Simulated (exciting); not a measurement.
**A series of single points on Cu**

System: Cu (Cmcm, 2 atoms in the cell).
Method: Kohn-Sham DFT of a periodic cell, PBEsol, all-electron LAPW+lo, shipped species files, no spin polarisation (exciting sodium).

The 7 runs differ only in the geometry, by an even scaling of the cell at fixed fractional positions. The structure derives from a Materials Project entry.

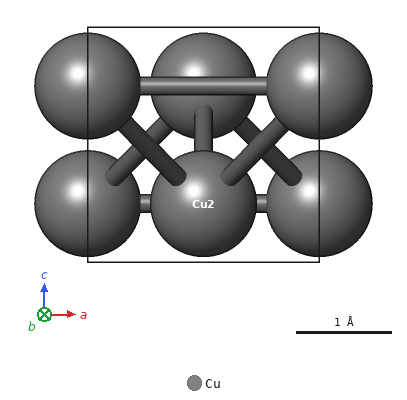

Figure 1. The structure of run 4 (ball-and-stick view of the cell 2 times as large as that of the calculation, set on its symmetry axes, along the b axis; atoms are numbered from 1 in the order of the input). An atom can appear more than once, as a periodic image.

**Input of run 4**
```
<input>
  <title>Cu</title>
  <structure speciespath="./" tshift="false">
    <crystal scale="1">
      <basevect>2.302562666901 -7.514265407640 0.000000000000</basevect>
      <basevect>2.302562666901 7.514265407640 0.000000000000</basevect>
      <basevect>0.000000000000 0.000000000000 4.678008562152</basevect>
    </crystal>
    <species speciesfile="Cu.xml" rmt="2">
      <atom coord="0.866133350000 0.133866650000 0.750000000000"/>
      <atom coord="0.133866650000 0.866133350000 0.250000000000"/>
    </species>
  </structure>
  <groundstate do="fromscratch" ngridk="11 11 11" rgkmax="9" gmaxvr="14" lmaxapw="10" lmaxmat="10" lmaxvr="8" xctype="GGA_PBE_SOL" stype="Fermi Dirac" swidth="0.00183747" nempty="18" ValenceRelativity="iora*" epsengy="1e-05" epspot="1e-05" maxscl="60" tforce="true" outputlevel="normal"/>
</input>
```

Command:
```bash
OMP_NUM_THREADS=1 exciting_smp
```

Run 6 has the same physical settings and fractional positions; its lattice vectors (Å) are:
```
   1.234498   -4.028705    0.000000
   1.234498    4.028705    0.000000
   0.000000    0.000000    2.508072
```

**Results, with one run withheld**

```csv
run,volume per atom (Å³),"free energy per atom, from the lowest run given (meV)"
1,11.274,15.96
2,11.514,5.05
3,11.754,0.05
4,11.994,0.00
5,12.234,4.29
6,12.474,?
7,12.714,23.77
```

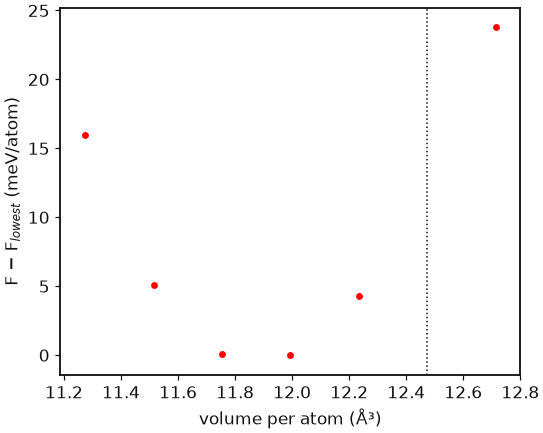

Figure 2. Free energy per atom of the runs given; the dotted line marks run 6.

What should run 6 give?

A cubic polynomial in V^(−2/3) (the Birch–Murnaghan form), fitted to the 6 runs given, misses them by at most 0.04 meV per atom. With x = V^(−2/3) − 0.19187 Å⁻², it reads F = −0.55751 − 180.36 x + 3.4733e+05 x² + 1.8838e+06 x³ (meV per atom). At run 6 it gives 12.41 meV per atom, and the run itself gives 12.21. The fit has its minimum at 11.874 Å³ per atom, where V d²F/dV² gives 154 GPa. Cell shape and fractional positions are held, so this is the stiffness under even scaling; the relaxed bulk modulus wasn't computed.

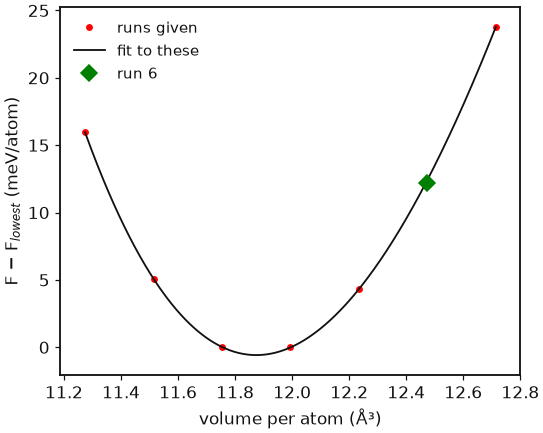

Figure 3. The fit and the withheld run.

**Some lines of the output (run 6)**
```
[...]
 Absolute change in total energy   (target) :  0.547358E-04  ( 0.100000E-04)
 Total energy                               :     -3307.37638673
 Fermi energy                               :         0.26572443
 DOS at Fermi energy (states/Ha/cell)       :        14.76344440
 Absolute change in total energy   (target) :  0.241915E-04  ( 0.100000E-04)
 Total energy                               :     -3307.37639276
 Fermi energy                               :         0.26572442
 DOS at Fermi energy (states/Ha/cell)       :        14.76344622
 Absolute change in total energy   (target) :  0.603023E-05  ( 0.100000E-04)
 Total energy                               :     -3307.37639156
 DOS at Fermi energy (states/Ha/cell)       :        14.76344587
 Absolute change in total energy   (target) :  0.120529E-05  ( 0.100000E-04)
 Total energy                               :     -3307.37639152
 DOS at Fermi energy (states/Ha/cell)       :        14.76344583
```

Wall-clock times with 2 atoms in the input: PBEsol equation of state (6 runs), 7.5 to 9.3 min each; PBEsol single point, 8.6 min. They ran on one thread of Arm Neoverse V1. Each time covers all that its run computed. The hosts were shared with other jobs, which can slow a run.
